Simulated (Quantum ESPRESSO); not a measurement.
## A series of single points on Ga

System: Ga (2 atoms in the cell).
Method: Kohn-Sham DFT of a periodic cell, PBEsol, GBRV 1.5 PBEsol, no spin polarisation (Quantum ESPRESSO 7.5).

The 7 runs differ only in the geometry, by an even scaling of the cell at fixed fractional positions. The structure derives from a Materials Project entry.

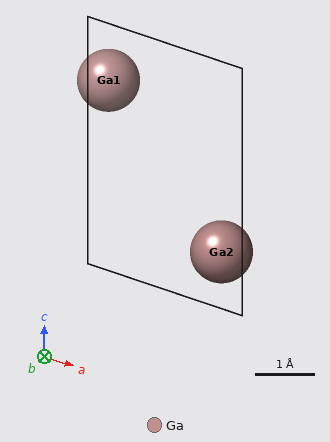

Figure 1. The structure of run 4 (ball-and-stick view of the cell of the calculation, along the b axis; atoms are numbered from 1 in the order of the input). An atom can appear more than once, as a periodic image.

### Input of run 4
```
&CONTROL
  calculation = 'scf'
  prefix = 'pwscf'
  outdir = './tmp'
  pseudo_dir = './pseudo'
  tprnfor = .true.
  tstress = .true.
  disk_io = 'low'
/
&SYSTEM
  ibrav = 0
  celldm(1) = 8
  nat = 2
  ntyp = 1
  ecutwfc = 56
  ecutrho = 448
  nbnd = 27
  occupations = 'smearing'
  smearing = 'fd'
  degauss = 0.00367493
/
&ELECTRONS
  conv_thr = 4d-10
  electron_maxstep = 120
  mixing_beta = 0.5
/
ATOMIC_SPECIES
Ga    69.7230 ga_pbesol_v1.4.uspp.F.UPF
CELL_PARAMETERS alat
  0.6563070998841   0.0000000000000   0.0000000000000
  0.0000000000000   0.7751677326581   0.0000000000000
 -0.3173396054574   0.0000000000000   0.9425654332059
ATOMIC_POSITIONS crystal
Ga     0.1345962700    0.7500000000    0.7701668300
Ga     0.8654037300    0.2500000000    0.2298331700
K_POINTS automatic
10 8 7 0 0 0
```

### File pp_density.in of run 4
```
&INPUTPP
  prefix = 'pwscf'
  outdir = './tmp'
  filplot = 'density.dat'
  plot_num = 0
/
&PLOT
  nfile = 1
  filepp(1) = 'density.dat'
  iflag = 3
  output_format = 6
  fileout = 'density.cube'
/
```

### File pp_potential.in of run 4
```
&INPUTPP
  prefix = 'pwscf'
  outdir = './tmp'
  filplot = 'potential.dat'
  plot_num = 11
/
&PLOT
  nfile = 1
  filepp(1) = 'potential.dat'
  iflag = 3
  output_format = 6
  fileout = 'potential.cube'
/
```

Command:
```bash
OMP_NUM_THREADS=1 mpirun -n 2 pw.x -nk 2 -in pw.in > pw.out
OMP_NUM_THREADS=1 mpirun -n 1 pp.x -in pp_density.in > pp_density.out
OMP_NUM_THREADS=1 mpirun -n 1 pp.x -in pp_potential.in > pp_potential.out
```

Lattice vectors (Å) and fractional positions of run 4:
```
   2.778422    0.000000    0.000000
   0.000000    3.281609    0.000000
  -1.343431    0.000000    3.990273
Ga  0.134596  0.750000  0.770167
Ga  0.865404  0.250000  0.229833
```

Run 2 has the same physical settings and fractional positions; its lattice vectors (Å) are:
```
   2.740871    0.000000    0.000000
   0.000000    3.237257    0.000000
  -1.325274    0.000000    3.936344
```

### Results, with one run withheld

| run | volume per atom (Å³) | free energy per atom, from the lowest run given (meV) | pressure (GPa) |
| --- | --- | --- | --- |
| 1 | 17.100 | 9.69 | 3.58 |
| 2 | 17.463 | ? | ? |
| 3 | 17.827 | 0.14 | 0.59 |
| 4 | 18.191 | 0.00 | −0.63 |
| 5 | 18.555 | 2.46 | −1.70 |
| 6 | 18.919 | 7.24 | −2.69 |
| 7 | 19.283 | 14.14 | −3.58 |

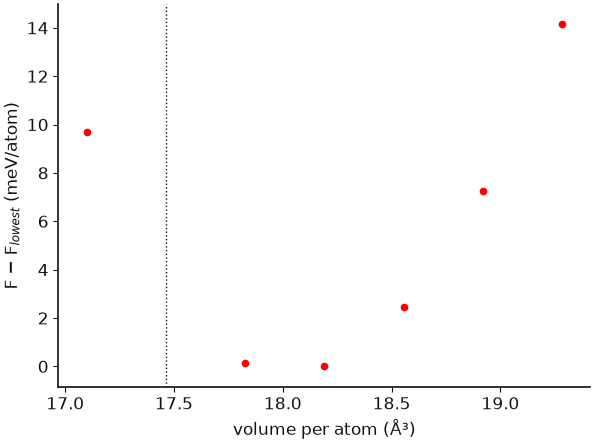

Figure 2. Free energy per atom of the runs given; the dotted line marks run 2.

Fit the runs given and predict run 2.

A cubic polynomial in V^(−2/3) (the Birch–Murnaghan form), fitted to the 6 runs given, misses them by at most 0.02 meV per atom. With x = V^(−2/3) − 0.14406 Å⁻², it reads F = 0.40501 − 992.43 x + 3.5662e+05 x² + 1.0194e+06 x³ (meV per atom). At run 2 it gives 3.27 meV per atom, and the run itself gives 3.25. The slope of the fit gives a pressure −dF/dV of 2.08 GPa there, and the run prints 1.98 GPa. The two needn't agree exactly: the fit is approximate, and the printed stress carries an error of its own. The fit has its minimum at 18.029 Å³ per atom, where V d²F/dV² gives 60.3 GPa. Cell shape and fractional positions are held, so this is the stiffness under even scaling; the relaxed bulk modulus wasn't computed.

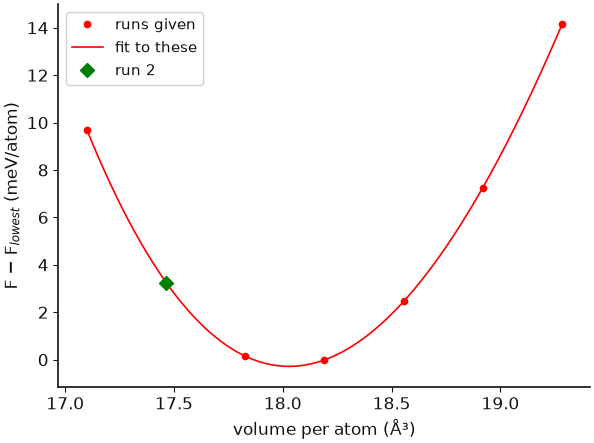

Figure 3. The fit and the withheld run.

### Some lines of the output (run 2)
```
[...]
     total energy              =    -821.21501546 Ry
     total energy              =    -829.76815248 Ry
     total energy              =    -829.85885461 Ry
     total energy              =    -829.98592962 Ry
     total energy              =    -829.98703425 Ry
     total energy              =    -829.98704986 Ry
     total energy              =    -829.98708878 Ry
     total energy              =    -829.98709299 Ry
     total energy              =    -829.98709314 Ry
     the Fermi energy is    12.1279 ev
!    total energy              =    -829.98709314 Ry
     The total energy is F=E-TS. E is the sum of the following terms:
     Computing stress (Cartesian axis) and pressure
          total   stress  (Ry/bohr**3)                   (kbar)     P=       19.85
```

Cost: 7 timed runs behind this (PBEsol single point; inputs of 2 atoms) needed 52 to 64 s of wall time each (median 61 s), on 2 MPI ranks of Arm Neoverse V2. The hosts were shared with other jobs, which can slow a run.
